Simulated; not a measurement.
## Run report: SiO$_{2}$, single-point calculation

SiO$_{2}$ (P3₂21, 9 atoms in the cell), computed with DFT, PBE, dispersion d3bj, plane waves, PAW, no spin polarisation.

The structure derives from an entry of the Crystallography Open Database. Some settings of this run were made unusual or wrong on purpose. Figures and captions count atoms from 1; the log counts them from 0 in places.

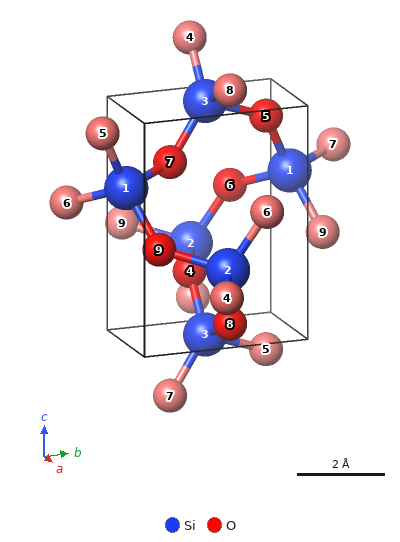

*The structure as given in the input (ball-and-stick view of the cell of the calculation, seen slightly off an axis; neighbours outside the cell are drawn fainter; atoms are numbered from 1 in the order of the input). An atom can appear more than once, as a periodic image.*

Near neighbours in the periodic cell (some may lie outside the picture): Si has 4 O at 1.64 to 1.66 Å; O has 2 Si at 1.64 to 1.66 Å.

**The input**
```yaml
crystal:
  lattice:
    - [4.9152816797, 0.0, 0.0]
    - [-2.4576408399, 4.2567588014, 0.0]
    - [0.0, 0.0, 5.4220874377]
  atoms:
    - { symbol: Si, position: [0.511894651, 0.0, 0.6666666667] }
    - { symbol: Si, position: [0.0, 0.511894651, 0.3333333333] }
    - { symbol: Si, position: [0.488105349, 0.488105349, 0.0] }
    - { symbol: O, position: [0.2843583701, 0.4400563049, 0.2518879126] }
    - { symbol: O, position: [0.5599436951, 0.8443020652, 0.9185545793] }
    - { symbol: O, position: [0.1556979348, 0.7156416299, 0.5852212459] }
    - { symbol: O, position: [0.4400563049, 0.2843583701, 0.7481120874] }
    - { symbol: O, position: [0.8443020652, 0.5599436951, 0.0814454207] }
    - { symbol: O, position: [0.7156416299, 0.1556979348, 0.4147787541] }
basis:
  ecutwfc: 420
kpoints:
  mp_grid: { grid: [6, 6, 4] }
hamiltonian:
  xc: pbe
  dispersion: d3bj
scf:
  occupations: { method: gaussian, width: 0.05 }
  mixing: { algorithm: anderson, beta: 0.001, ndim: 1 }
  max_iter: 60
output:
  forces: true
  eigenvalues: true
  stress: true
```

Machine: 2 threads of Intel Xeon (Granite Rapids), 192 GiB of memory available, shared host.

Command:
```bash
dft run input.yaml --threads 2 --pin off --max-ram 5120MiB --backend cpu --events-out ev --progress --plain --runs-dir out
```

**What the program printed**
```
Engine: dft, x86_64-unknown-linux-gnu
Pseudopotentials: kind: paw
Pseudopotential: Si, paw, valence charge 4, recommended cutoff 420 eV (normal), Si.paw
Pseudopotential: O, paw, valence charge 6, recommended cutoff 420 eV (normal), O.paw
Functional definition: PBE
  parameter kappa = 0.804
  parameter beta = 0.06672455060314922
  exchange = pbe_x(kappa = kappa, mu = beta*pi^2/3)
  correlation = pbe_c(beta = beta)
Crystal: 9 atoms, lattice volume = 113.447 Å³
Basis set: ecut = 420 eV, 2209 PW (Γ), exchange–correlation on 72×72×80 points (8 copies of the dense FFT grid, shifted against one another)
Bands: 33, of which v1, the nominal top of the filled ones, is band 24 counted from 1 (23 counted from 0)
Symmetry: 6 space group operations
Space group: P3221 (ITA 154), of the structure as read, at distance tolerance 4.8e-5 Å
k-points: 24 of 144 (time reversal used)
Non-local potential: Si, projectors of the file, l = 0: 2, l = 1: 2, l = 2: 2
Non-local potential: O, projectors of the file, l = 0: 2, l = 1: 2, l = 2: 1
PAW form: soft (Blöchl's): semilocal exchange-correlation on the pseudo side does not see the compensation charge
PAW one-centre angular grid: Si, 110 points (default); XC on 64 Gauss nodes
PAW one-centre angular grid: O, 110 points (default); XC on 64 Gauss nodes
Initial density: superposition of atomic densities (neutral atoms: chi_scale 0, normalization atom), corrected by the library's trained network
Initial wavefunctions: pseudopotential atomic-orbital guess
Functional: x = pbe(κ = 0.804, μ = 0.2195149727645171), c = pbe(β = 0.06672455060314922)
SCF iter   1: F=—  HF=-5321.725294 eV  |F-HF|=—  |Δ(HF+E_count)|=         —  Δρ=2.09e-3  dr2=1.75e-3  ethr=1.77e-3  ⟨swp⟩=6.9  Hψ=4303  notcnv=0  defer=20
preconditioner: auto → Resta (q_TF=auto, 2.364 Å⁻¹)  ε∞=3.3  [insulator: Δε(μ)=4.538 eV  Ē_g=15.906 eV  σ=0.050 eV  W_gap=1.00  n_scr=22 (ndim 1)  ℏωp=24.2 eV  f_vac=0.108  D(μ)=0.00/eV (n_scr^D=0)  ε∞_Penn≈3.3]
SCF iter   2: F=—  HF=-5321.726591 eV  |F-HF|=—  |Δ(HF+E_count)|=   1.30e-3  Δρ=2.03e-3  dr2=1.62e-3  ethr=3.64e-6  ⟨swp⟩=2.3  Hψ=1334  notcnv=0  defer=40
SCF iter   3: F=—  HF=-5321.726594 eV  |F-HF|=—  |Δ(HF+E_count)|=   2.72e-6  Δρ=2.02e-3  dr2=1.62e-3  ethr=3.38e-6  ⟨swp⟩=1.0  Hψ=697  notcnv=0  defer=5
automatic band count: iteration 3 solves 31 bands in place of 33: the levels show a gap, and the empty bands left out lie too high to hold charge; the band table lists the bands solved (type scf.n_extra_bands for more)
SCF iter   4: F=—  HF=-5321.726599 eV  |F-HF|=—  |Δ(HF+E_count)|=   5.17e-6  Δρ=2.02e-3  dr2=1.61e-3  ethr=3.37e-6  ⟨swp⟩=1.0  Hψ=697  notcnv=0  defer=5
SCF iter   5: F=—  HF=-5321.726603 eV  |F-HF|=—  |Δ(HF+E_count)|=   3.68e-6  Δρ=2.02e-3  dr2=1.61e-3  ethr=3.36e-6  ⟨swp⟩=1.0  Hψ=697  notcnv=0  defer=5
SCF iter   6: F=—  HF=-5321.726605 eV  |F-HF|=—  |Δ(HF+E_count)|=   1.76e-6  Δρ=2.02e-3  dr2=1.61e-3  ethr=3.36e-6  ⟨swp⟩=1.0  Hψ=697  notcnv=0  defer=5
SCF iter   7: F=—  HF=-5321.726608 eV  |F-HF|=—  |Δ(HF+E_count)|=   3.34e-6  Δρ=2.02e-3  dr2=1.61e-3  ethr=3.35e-6  ⟨swp⟩=1.0  Hψ=697  notcnv=0  defer=5
SCF iter   8: F=—  HF=-5321.726612 eV  |F-HF|=—  |Δ(HF+E_count)|=   3.72e-6  Δρ=2.01e-3  dr2=1.60e-3  ethr=3.35e-6  ⟨swp⟩=1.0  Hψ=697  notcnv=0  defer=5
SCF iter   9: F=—  HF=-5321.726615 eV  |F-HF|=—  |Δ(HF+E_count)|=   3.00e-6  Δρ=2.01e-3  dr2=1.60e-3  ethr=3.34e-6  ⟨swp⟩=1.0  Hψ=697  notcnv=0  defer=5
SCF iter  10: F=—  HF=-5321.726618 eV  |F-HF|=—  |Δ(HF+E_count)|=   3.36e-6  Δρ=2.01e-3  dr2=1.60e-3  ethr=3.33e-6  ⟨swp⟩=1.0  Hψ=697  notcnv=0  defer=5
SCF iter  11: F=—  HF=-5321.726622 eV  |F-HF|=—  |Δ(HF+E_count)|=   3.35e-6  Δρ=2.01e-3  dr2=1.59e-3  ethr=3.33e-6  ⟨swp⟩=1.0  Hψ=697  notcnv=0  defer=5
SCF iter  12: F=—  HF=-5321.726627 eV  |F-HF|=—  |Δ(HF+E_count)|=   5.11e-6  Δρ=2.01e-3  dr2=1.59e-3  ethr=3.32e-6  ⟨swp⟩=1.0  Hψ=697  notcnv=0  defer=5
SCF iter  13: F=—  HF=-5321.726631 eV  |F-HF|=—  |Δ(HF+E_count)|=   4.39e-6  Δρ=2.00e-3  dr2=1.59e-3  ethr=3.32e-6  ⟨swp⟩=1.0  Hψ=697  notcnv=0  defer=5
SCF iter  14: F=—  HF=-5321.726634 eV  |F-HF|=—  |Δ(HF+E_count)|=   3.30e-6  Δρ=2.00e-3  dr2=1.59e-3  ethr=3.31e-6  ⟨swp⟩=1.0  Hψ=697  notcnv=0  defer=5
SCF iter  15: F=—  HF=-5321.726637 eV  |F-HF|=—  |Δ(HF+E_count)|=   3.12e-6  Δρ=2.00e-3  dr2=1.58e-3  ethr=3.30e-6  ⟨swp⟩=1.0  Hψ=697  notcnv=0  defer=5
SCF iter  16: F=—  HF=-5321.726641 eV  |F-HF|=—  |Δ(HF+E_count)|=   3.26e-6  Δρ=2.00e-3  dr2=1.58e-3  ethr=3.30e-6  ⟨swp⟩=1.0  Hψ=697  notcnv=0  defer=5
SCF iter  17: F=—  HF=-5321.726644 eV  |F-HF|=—  |Δ(HF+E_count)|=   3.64e-6  Δρ=2.00e-3  dr2=1.58e-3  ethr=3.29e-6  ⟨swp⟩=1.0  Hψ=697  notcnv=0  defer=5
SCF iter  18: F=—  HF=-5321.726648 eV  |F-HF|=—  |Δ(HF+E_count)|=   3.62e-6  Δρ=2.00e-3  dr2=1.57e-3  ethr=3.29e-6  ⟨swp⟩=1.0  Hψ=697  notcnv=0  defer=5
SCF iter  19: F=—  HF=-5321.726651 eV  |F-HF|=—  |Δ(HF+E_count)|=   2.81e-6  Δρ=1.99e-3  dr2=1.57e-3  ethr=3.28e-6  ⟨swp⟩=1.0  Hψ=697  notcnv=0  defer=5
SCF iter  20: F=—  HF=-5321.726655 eV  |F-HF|=—  |Δ(HF+E_count)|=   3.99e-6  Δρ=1.99e-3  dr2=1.57e-3  ethr=3.27e-6  ⟨swp⟩=1.0  Hψ=697  notcnv=0  defer=5
SCF iter  21: F=—  HF=-5321.726658 eV  |F-HF|=—  |Δ(HF+E_count)|=   3.04e-6  Δρ=1.99e-3  dr2=1.57e-3  ethr=3.27e-6  ⟨swp⟩=1.0  Hψ=697  notcnv=0  defer=5
SCF iter  22: F=—  HF=-5321.726662 eV  |F-HF|=—  |Δ(HF+E_count)|=   3.75e-6  Δρ=1.99e-3  dr2=1.56e-3  ethr=3.26e-6  ⟨swp⟩=1.0  Hψ=697  notcnv=0  defer=5
SCF iter  23: F=—  HF=-5321.726666 eV  |F-HF|=—  |Δ(HF+E_count)|=   4.22e-6  Δρ=1.99e-3  dr2=1.56e-3  ethr=3.26e-6  ⟨swp⟩=1.0  Hψ=697  notcnv=0  defer=5
SCF iter  24: F=—  HF=-5321.726670 eV  |F-HF|=—  |Δ(HF+E_count)|=   3.98e-6  Δρ=1.98e-3  dr2=1.56e-3  ethr=3.25e-6  ⟨swp⟩=1.0  Hψ=697  notcnv=0  defer=5
SCF iter  25: F=—  HF=-5321.726674 eV  |F-HF|=—  |Δ(HF+E_count)|=   3.92e-6  Δρ=1.98e-3  dr2=1.55e-3  ethr=3.24e-6  ⟨swp⟩=1.0  Hψ=697  notcnv=0  defer=5
SCF iter  26: F=—  HF=-5321.726677 eV  |F-HF|=—  |Δ(HF+E_count)|=   3.39e-6  Δρ=1.98e-3  dr2=1.55e-3  ethr=3.24e-6  ⟨swp⟩=1.0  Hψ=697  notcnv=0  defer=5
SCF iter  27: F=—  HF=-5321.726690 eV  |F-HF|=—  |Δ(HF+E_count)|=   1.26e-5  Δρ=1.98e-3  dr2=1.55e-3  ethr=3.23e-6  ⟨swp⟩=1.0  Hψ=697  notcnv=0  defer=5
SCF iter  28: F=—  HF=-5321.726692 eV  |F-HF|=—  |Δ(HF+E_count)|=   2.60e-6  Δρ=1.98e-3  dr2=1.55e-3  ethr=3.23e-6  ⟨swp⟩=1.0  Hψ=697  notcnv=0  defer=5
SCF iter  29: F=—  HF=-5321.726698 eV  |F-HF|=—  |Δ(HF+E_count)|=   5.71e-6  Δρ=1.97e-3  dr2=1.54e-3  ethr=3.22e-6  ⟨swp⟩=1.0  Hψ=697  notcnv=0  defer=5
SCF iter  30: F=—  HF=-5321.726700 eV  |F-HF|=—  |Δ(HF+E_count)|=   2.40e-6  Δρ=1.97e-3  dr2=1.54e-3  ethr=3.21e-6  ⟨swp⟩=1.0  Hψ=697  notcnv=0  defer=5
SCF iter  31: F=—  HF=-5321.726709 eV  |F-HF|=—  |Δ(HF+E_count)|=   8.30e-6  Δρ=1.97e-3  dr2=1.54e-3  ethr=2.08e-6  ⟨swp⟩=7.7  Hψ=4048  notcnv=0
Mixer restart at iter 31: flushing history
automatic band count: iteration 31 solves 33 bands in place of 31: the mixing has stalled, and the SCF is to minimise its free energy, so it keeps every band
iteration 31: the SCF's residuals had fallen too slowly under its mixing. It goes on by minimising its free energy, and can end on another state than longer mixing would; under `scf.algorithm: density_mixing` no SCF does so, but by `scf.convergence.dm_fallback`
SCF iter  32: F=—  HF=-5321.728970 eV  |F-HF|=—  |Δ(HF+E_count)|=   2.26e-3  Δρ=3.12e-4  dr2=1.15e-4  ethr=2.08e-6  ⟨swp⟩=5.7  Hψ=5773  notcnv=0
SCF iter  33: F=—  HF=-5321.728925 eV  |F-HF|=—  |Δ(HF+E_count)|=   4.54e-5  Δρ=5.48e-5  dr2=2.89e-6  ethr=2.39e-7  ⟨swp⟩=4.2  Hψ=3128  notcnv=0
SCF iter  34: F=—  HF=-5321.728924 eV  |F-HF|=—  |Δ(HF+E_count)|=   6.80e-7  Δρ=1.14e-5  dr2=7.33e-8  ethr=2.08e-10  ⟨swp⟩=4.2  Hψ=3802  notcnv=0
SCF iter  35: F=-5321.728924 eV  HF=-5321.728924 eV  |F-HF|=2.62e-9  |Δ(HF+E_count)|=   1.59e-8  Δρ=2.19e-6  dr2=3.35e-9  ethr=1.53e-10  ⟨swp⟩=2.4  Hψ=2828  notcnv=0
SCF iter  36: F=-5321.728924 eV  HF=-5321.728924 eV  |F-HF|=2.63e-9  |Δ(HF+E_count)|=  9.09e-13  Δρ=2.19e-6  dr2=3.35e-9  ethr=6.98e-12  ⟨swp⟩=1.6  Hψ=2716  notcnv=0
SCF 1 converged in 36 iterations: F = -5321.728924 eV  dr2 = 3.35e-9
  greatest PAW one-centre occupation: 0.864 electrons in one spin orbital (limit 2), on the O atom at site 8 (counted from 0), in its partial waves of l = 0
```

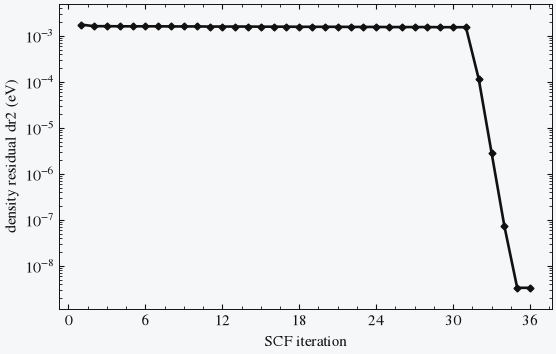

*Convergence of the self-consistent field: density residual dr2 against the SCF iteration.*

The residual lingers near 1.5 × 10⁻³ from about step 1 to 31 before it falls again.

```
SCF converged after 36 iterations
Free energy (F): -5321.728924 eV
Harris-Foulkes:  -5321.728924 eV  (|F-HF|=2.63e-9)
Internal energy: -5321.728924 eV  (E = F + TS)
E sigma→0 (E₀):  -5321.728924 eV
Fermi energy:    5.140188 eV
--- Per-component energies (eV) ---
  E_band       = -188.728422
  E_kinetic    = 1200.440633
  E_local      = -2914.850711  (includes V_loc(G=0)·N_el)
  E_nonlocal   = 358.596430
  E_hartree    = 1052.148063
  E_xc         = -611.662564
  E_vxc        = -709.888461  (∫ρ·V_xc dr)
  E_paw        = -2491.487167  (= ΣΔE_a)
  E_vpaw       = -227.340238  (= ΣTr[D̂ρ^β])
  E_aug_tail   = 0.015124  (compensation charges beyond the density's cutoff)
  E_ewald      = -1913.644381
  E_disp       = -1.284351  (pairwise vdW)
  E_smearing   = -0.000000  (= −TS)
  E_closure    = -0.000000  (closes the sum)
  Σ components = -5321.728924   (vs F -5321.728924, Δ=0.00e0)
--- Forces (eV/Å), atoms counted from 1 ---
  atom   1  Si    -2.18476302    -0.00000000    -0.00000000
  atom   2  Si     1.09238151    -1.89206028     0.00000000
  atom   3  Si     1.09238151     1.89206028     0.00000000
  atom   4  O      0.28388467    -0.65383638    -1.41933087
  atom   5  O      0.42429659     0.57276952    -1.41933087
  atom   6  O     -0.70818125     0.08106686    -1.41933087
  atom   7  O     -0.70818125    -0.08106686     1.41933087
  atom   8  O      0.28388467     0.65383638     1.41933087
  atom   9  O      0.42429659    -0.57276952     1.41933087
  max |Σ_I F_I| component: 5.55e-16 eV/Å
--- Stress (GPa, compression-positive) ---
       -1.395915       0.000000      -0.000000
       -0.000000      -1.395915      -0.000000
       -0.000000      -0.000000      -5.893142
  P = ⅓ Tr σ = -2.8950 GPa (-28.950 kbar)
--- Band table (eV; the first three rows and the last of 24) ---
  k-point 0: bands = ["-16.5698", "-14.9435", "-14.9435", "-14.5784", "-14.2278", "-14.2278", "-5.1232", "-5.1232", "-2.5658", "-2.5658", "-2.5551", "-1.6783", "-0.4883", "-0.4883", "0.4018", "0.8638", "1.2918", "1.4921", "1.4921", "1.5408", "2.0336", "2.0336", "2.4232", "2.4232", "7.4092", "10.0486", "10.0486", "12.5129", "12.5129", "13.4531", "14.0068", "14.1311", "14.1311"]
  k-point 1: bands = ["-16.4392", "-15.5320", "-14.5500", "-14.4653", "-14.3548", "-14.1293", "-5.8981", "-4.1258", "-2.7640", "-2.5933", "-2.4228", "-1.9056", "-0.5530", "-0.1341", "0.3509", "1.0804", "1.2533", "1.3230", "1.4649", "1.5771", "1.7427", "1.8037", "2.4443", "2.6850", "7.9502", "9.6186", "10.2473", "11.6708", "13.1337", "13.3131", "13.5194", "13.9170", "14.1825"]
  k-point 2: bands = ["-16.0701", "-16.0701", "-14.4704", "-14.4704", "-14.2686", "-14.1005", "-6.1900", "-3.2738", "-3.2738", "-2.3596", "-2.3596", "-2.3347", "-0.1139", "-0.1139", "0.0323", "1.1698", "1.1698", "1.3680", "1.4749", "1.4790", "1.4790", "2.1608", "2.1608", "2.7844", "8.9549", "8.9549", "10.2135", "11.3964", "12.8120", "12.8120", "13.9347", "13.9347", "14.4364"]
  k-point 23: bands = ["-15.8980", "-15.3669", "-15.3669", "-14.6562", "-14.2067", "-14.2067", "-4.7599", "-4.7599", "-3.1974", "-2.1686", "-2.1686", "-1.9981", "-0.5453", "-0.0236", "-0.0236", "0.8727", "0.9019", "0.9019", "1.7704", "1.9029", "1.9029", "2.1398", "2.1398", "2.3573", "10.1258", "10.1258", "10.1702", "11.7299", "11.7299", "12.0343", "13.8834", "13.8834", "14.3352"]
```

**Outcome**

| quantity | value |
| --- | --- |
| outcome | converged |
| space group (tolerance 0.01 Å) | P3₂21 (154) |
| electrons treated | 48 |
| free energy | −5321.7289 eV |
| Fermi energy | 5.140 eV |
| gap on the k-point mesh | 4.54 eV |
| pressure | −2.89 GPa |
| largest force (length of the vector) | 2.185 eV/Å |
| wall time | 9.1 s (CPU time 18 s) |
| peak memory | 0.5 GiB |

**Notes**

The input was spoiled on purpose: mixing far too weak (`scf.mixing`). It hardly changed the energy here: the run converged to that of the sound run within 1 meV per atom.
